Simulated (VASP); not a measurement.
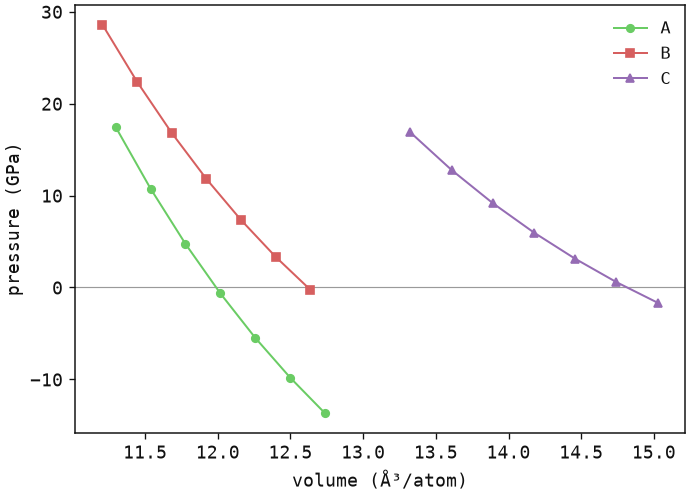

The figure shows the pressure against volume, with one curve for each compound, for PbO₂, SnO₂ and TaO₂ (all in space group P4_2/mnm (No. 136)). The labels are replaced by letters.

Computed with VASP 6.6.1: plane-wave DFT, no spin polarisation; energies at scaled volumes of the given cell, shape and fractions fixed, counted from the fit's minimum, third-order Birch-Murnaghan fit. Level: PBE.

occupations Fermi–Dirac; smearing width 0.05 eV; potentials VASP PAW PBE potentials, recommended; wave cutoff 520 eV.

### Which letter stands for which compound?

A: TaO2; B: SnO2; C: PbO2.

Limits of the calculation: the fit and the printed pressures may not fully agree, or the minimum may lie near the end of the range (SnO2); spin-orbit coupling left out, heavy elements (PbO2); the atomic fractions, and in a volume scan the shape, are frozen while scaling, which makes layered, chain and framework solids too stiff.

Wall times with 6 atoms in the input: PBE single point (3 runs), 54 to 88 s each; PBE equation of state (21 runs), 45 s to 12 min each. They ran on one MPI rank of various AMD EPYC and Intel Xeon processors. This isn't a like-for-like benchmark. The hosts were shared with other jobs.
